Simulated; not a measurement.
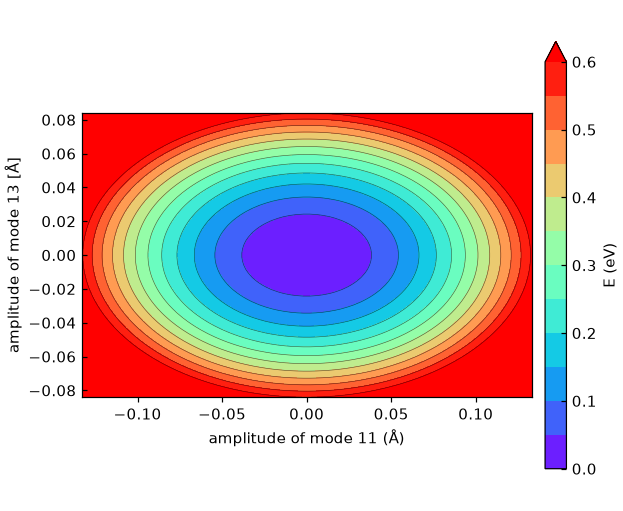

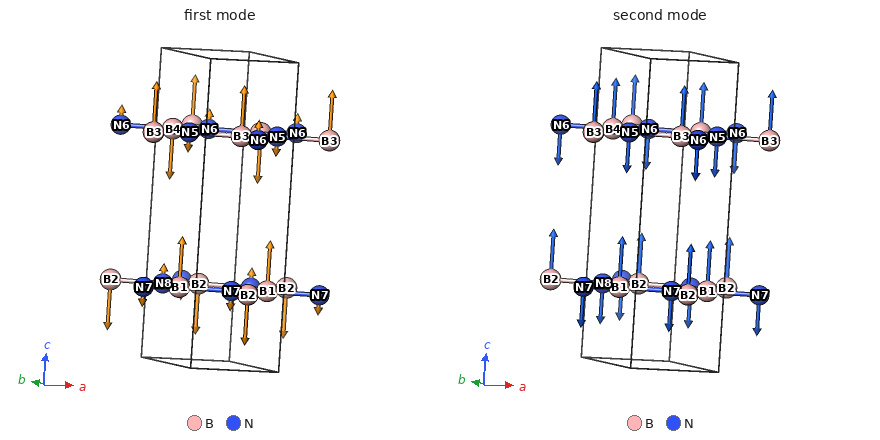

Energy landscape of BN (P6_3/mmc, No. 194; 8 atoms in the cell). The energy is mapped over two normal modes frozen in (zone-centre modes of the 8-atom cell of this scan, which folds in the wave vector (0, 1/2, 0) of the primitive cell). The first coordinate is: amplitude of mode 11 (626 cm⁻¹), largest displacement; the second: amplitude of mode 13 (775 cm⁻¹), largest displacement. Nothing is relaxed (the cell and all other modes fixed). The scan uses an 11 × 11 grid; 36 points were computed and 85 follow by symmetry. Points are written as (first, second). Energies: eV per cell, counted from the lowest grid point. All numbers below come from DFT PBE, scalar-relativistic, plane waves, PAW. Settings: cutoff 520 eV, k-mesh 10×6×4 in the order of the run's cell vectors, gaussian smearing 0.05 eV, no spin polarisation.

In the figure: filled contours, one colour for all values above the top of the scale. Between grid points the surface is interpolated. The second picture is the structure at the lowest point

**What does the map say about the system?**

The lowest grid point is at (0.000 Å, 0.000 Å). No other kind of well shows on this grid. The highest grid point, (−0.133 Å, −0.084 Å), lies 1.22 eV above the lowest. The gap on the k-mesh is 4.4 eV at the lowest point and runs from 3.0 to 4.4 eV over the map.

The input of one point:

```yaml
crystal:
  lattice:
    - [2.511619352, 0.0, 0.0]
    - [0.0, 4.3502523269, 0.0]
    - [0.0, 0.0, 8.4203711562]
  atoms:
    - { symbol: B, position: [0.0, 0.3333333333, 0.25] }
    - { symbol: B, position: [0.5, 0.8333333333, 0.25] }
    - { symbol: B, position: [0.5, 0.1666666667, 0.75] }
    - { symbol: B, position: [1.0, 0.6666666667, 0.75] }
    - { symbol: "N", position: [0.0, 0.3333333333, 0.75] }
    - { symbol: "N", position: [0.5, 0.8333333333, 0.75] }
    - { symbol: "N", position: [0.5, 0.1666666667, 0.25] }
    - { symbol: "N", position: [1.0, 0.6666666667, 0.25] }
basis:
  ecutwfc: 520.0
kpoints:
  mp_grid: { grid: [10, 6, 4] }
hamiltonian:
  xc: pbe
  pseudopotentials: { kind: paw, paw: { folder: soft_1 } }
scf:
  occupations: { method: gaussian, width: 0.05 }
output:
  forces: true
  stress: true
  eigenvalues: true
```

Each point was launched as `dft run input.yaml --threads 2 --pin off --max-ram 4096MiB --backend cpu --events-out ev --progress --plain --runs-dir out`. The whole map (36 points run) took 12 min on 2 threads of Arm Neoverse N1, with other jobs on the host.
